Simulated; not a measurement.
Consider NbIr3.

The calculation's input:

```
crystal:
  lattice:
    - [3.9215717501, 0.0, 0.0]
    - [0.0, 3.9215717501, 0.0]
    - [0.0, 0.0, 3.9215717501]
  atoms:
    - { symbol: Nb, position: [0.0, 0.0, 0.0] }
    - { symbol: Ir, position: [0.0, 0.5, 0.5] }
    - { symbol: Ir, position: [0.5, 0.0, 0.5] }
    - { symbol: Ir, position: [0.5, 0.5, 0.0] }
basis:
  ecutwfc: 420
kpoints:
  mp_grid: { grid: [12, 12, 12] }
hamiltonian:
  xc: pbe
scf:
  occupations: { method: fermi_dirac, width: 0.15 }
output:
  forces: true
  stress: true
  eigenvalues: true
  write_density: true
  write_potential: true
  elf: true
  volumetric_format: npy
relax:
  adjacent_minimum: "off"
  f_tol: 0.001
  max_steps: 60
  cell: { stress_tol: 0.01 }
```

Run with:

```sh
dft run input.yaml --threads 1 --pin off --max-ram 3072MiB --backend cpu --events-out ev --progress --plain --runs-dir out
```

Below, planes, directions and counts refer to the conventional cell (a = 3.92 Å, b = 3.92 Å, c = 3.92 Å, α = 90.00°, β = 90.00°, γ = 90.00°).

The fields are those of the relaxed geometry.

Space group Pm-3m; computed without spin polarisation.

Theory: DFT PBE, scalar-relativistic, plane waves, PAW.

Q: What will maps of the valence pseudo-density and electron localisation function show?

A: Nb–Ir (2.77 Å): ρ at the midpoint is about 0.37 e/Å³; the ELF is about 0.35 at the midpoint.

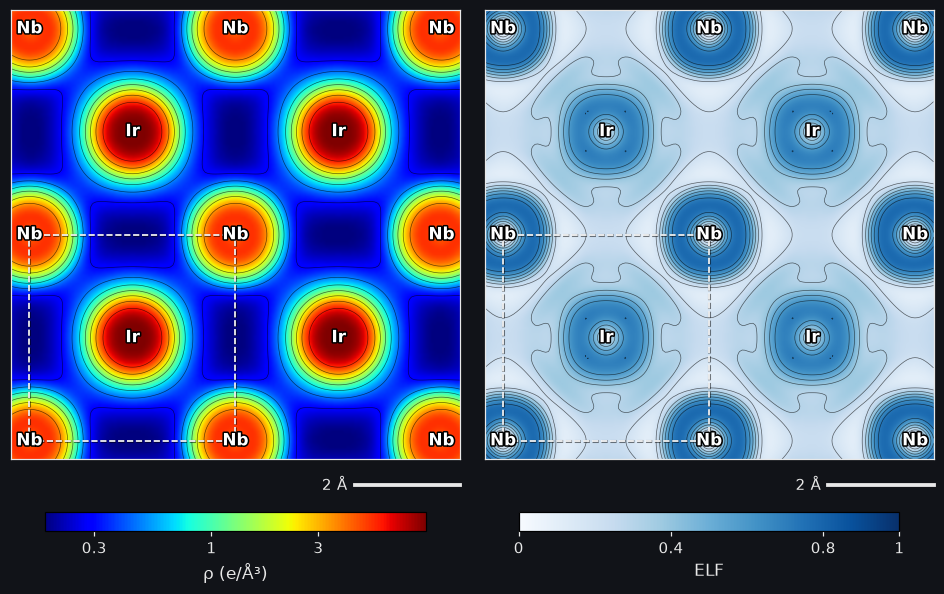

Computed valence pseudo-density and electron localisation function on the (001) plane of the conventional cell, in this order. 

The PBE cell relaxation behind this (4 atoms in its input) took 75 s of wall time on one thread of Arm Neoverse N1, with a peak memory of 0.44 GiB. The host was shared, so the time is rough. The program was a development build.
